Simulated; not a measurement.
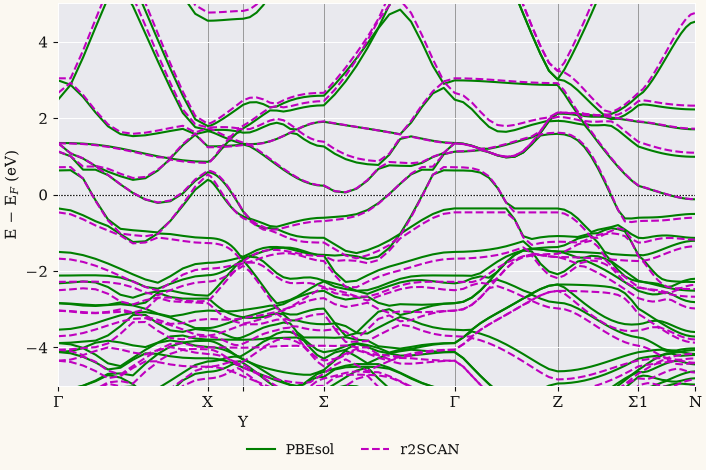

Band structures of NbPd3, space group I4/mmm, 4 atoms in the primitive cell (a = 3.870 Å, c = 7.960 Å (tetragonal axes)), by two methods on the same cell. Each is counted from its own Fermi level.

How do the methods compare?

Both give a metal. Levels within 1 eV of the Fermi level differ by 0.05 eV on average and by 0.14 eV at most (at X). Filled levels 1 to 5 eV under it lie 0.17 eV higher on average in PBEsol than in r2SCAN.

Settings. PBEsol: all-electron LAPW, no spin polarisation, no spin-orbit coupling, 10×10×10 k mesh, Fermi-Dirac smearing of 0.05 eV. r2SCAN: all-electron LAPW, no spin polarisation, no spin-orbit coupling, 10×10×10 k mesh, Fermi-Dirac smearing of 0.05 eV.

In reduced coordinates of the cell that was run, X is (0, 0, 0.5), Y is (−0.118, 0.118, 0.5), Σ is (−0.309, 0.309, 0.309), Z is (0.5, 0.5, −0.5), Σ1 is (0.309, 0.691, −0.309) and N is (0, 0.5, 0). The cell is at 6 GPa in r2SCAN and 1 GPa in PBEsol.

Wall-clock times with 4 atoms in the input: PBEsol band structure, 98 s; r2SCAN band structure, 1.9 min. They ran on 2 threads of Arm Neoverse V2. This isn't a like-for-like benchmark. The hosts were shared with other jobs. The program was a development build.
